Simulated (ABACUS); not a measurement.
**A series of single points on HfS2**

System: HfS2 (P-3m1, 3 atoms in the cell).
Method: Kohn-Sham DFT of a periodic cell, PBE, PseudoDojo NC SR 0.4.1 PBE standard, no spin polarisation (ABACUS 3.10.1).

The 7 runs differ only in the geometry, by an even scaling of the cell at fixed fractional positions. The structure derives from a Materials Project entry.

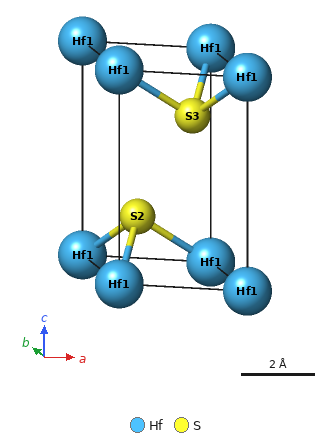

Figure 1. The structure of run 4 (ball-and-stick view of the cell of the calculation, seen at an oblique angle; atoms are numbered from 1 in the order of the input).

### Input file of run 4
```
INPUT_PARAMETERS
suffix              HfS2
calculation         scf
basis_type          pw
pseudo_dir          ./
symmetry            1
dft_functional      pbe
ecutwfc             58
pseudo_rcut         10
nspin               1
nbands              16
ks_solver           dav
smearing_method     fd
smearing_sigma      0.00367493
scf_thr             1e-08
scf_nmax            100
mixing_type         broyden
mixing_beta         0.7
cal_force           1
cal_stress          1
kpar                4
```

### File STRU of run 4
```
ATOMIC_SPECIES
Hf 178.4900 Hf.upf
S 32.0600 S.upf

LATTICE_CONSTANT
1.8897261246

LATTICE_VECTORS
3.6396641800 0.0000000000 0.0000000000
-1.8198320900 3.1520416411 0.0000000000
0.0000000000 0.0000000000 6.0555624700

ATOMIC_POSITIONS
Direct

Hf
0.0
1
0.0000000000 0.0000000000 0.0000000000 1 1 1

S
0.0
2
0.3333333333 0.6666666667 0.2360479500 1 1 1
0.6666666667 0.3333333333 0.7639520500 1 1 1
```

### File KPT of run 4
```
K_POINTS
0
Gamma
8 8 5 0 0 0
```

Command:
```bash
OMP_NUM_THREADS=1 mpirun -np 4 abacus > log
```

Lattice vectors (Å) and fractional positions of run 4:
```
   3.639664    0.000000    0.000000
  -1.819832    3.152042    0.000000
   0.000000    0.000000    6.055562
Hf  0.000000  0.000000  0.000000
S   0.333333  0.666667  0.236048
S   0.666667  0.333333  0.763952
```

Run 5 differs from it as follows:
```diff
-3.6396641800 0.0000000000 0.0000000000
--1.8198320900 3.1520416411 0.0000000000
-0.0000000000 0.0000000000 6.0555624700
+3.6637686188 0.0000000000 0.0000000000
+-1.8318843094 3.1729166974 0.0000000000
+0.0000000000 0.0000000000 6.0956667015
```

### Results, with one run withheld

```tsv
run	volume per atom (Å³)	free energy per atom, from the lowest run given (meV)	pressure (GPa)	gap on the mesh (eV)
1	21.768	43.27	8.59	1.16
2	22.231	22.13	6.06	1.18
3	22.694	7.92	3.78	1.21
4	23.157	0.00	1.72	1.23
5	23.620	?	?	?
6	24.084	0.67	−1.85	1.26
7	24.547	8.24	−3.38	1.28
```

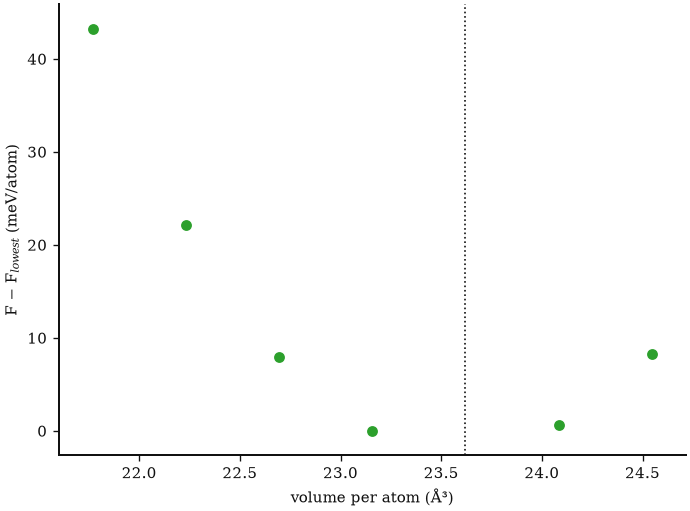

Figure 2. Free energy per atom of the runs given; the dotted line marks run 5.

Fit the runs given and predict run 5.

A cubic polynomial in V^(−2/3) (the Birch–Murnaghan form), fitted to the 6 runs given, misses them by under 0.01 meV per atom. With x = V^(−2/3) − 0.12348 Å⁻², it reads F = 1.3528 + 3846 x + 1.0238e+06 x² + 1.9998e+05 x³ (meV per atom). At run 5 it gives −2.24 meV per atom, and the run itself gives −2.24. The slope of the fit gives a pressure −dF/dV of −0.14 GPa there, and the run prints −0.15 GPa. The fit has its minimum at 23.583 Å³ per atom, where V d²F/dV² gives 91.3 GPa. Cell shape and fractional positions are held, so this is the stiffness under even scaling; the relaxed bulk modulus wasn't computed and can be far lower in a crystal of layers, chains or molecules like this one. The gap on the mesh goes, without turning, from 1.16 eV in run 1 to 1.28 eV in run 7; run 5 has 1.25 eV. These are gaps of this functional on this mesh, which can miss the band edges; they aren't the measured gap.

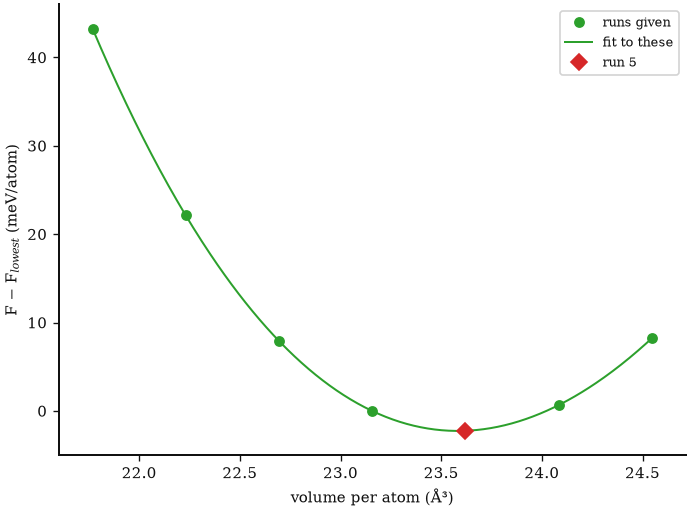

Figure 3. The fit and the withheld run.

### Some lines of the output (run 5)
```
[...]
 E_Fermi        0.4991857146         6.7917700793
 E_Fermi        0.5199965185         7.0749155915
 E_Fermi        0.5193135890         7.0656238593
 E_Fermi        0.5201880443         7.0775214339
 E_Fermi        0.5208958984         7.0871522837
 E_Fermi        0.5210655366         7.0894603298
 E_Fermi        0.5211949551         7.0912211576
 E_Fermi        0.5211729392         7.0909216168
 E_KS(sigma->0) -157.3214028602      -2140.4674962517
 E_Fermi        0.5211738155         7.0909335388
 final etot is -2140.4674964 eV
 EFERMI = 7.0909335388 eV
 TOTAL-PRESSURE: -1.537789 KBAR
 !FINAL_ETOT_IS -2140.4674964096020631 eV
```

Notes: Spin–orbit coupling is left out, which matters for Hf.

Timing: 7 timed runs behind this (PBE equation of state; inputs of 3 atoms) took 21 to 27 s of wall time each (median 22 s), on 4 MPI ranks of Intel Xeon Platinum 8259CL (Skylake/Cascade Lake). The hosts were shared with other jobs, which can slow a run.
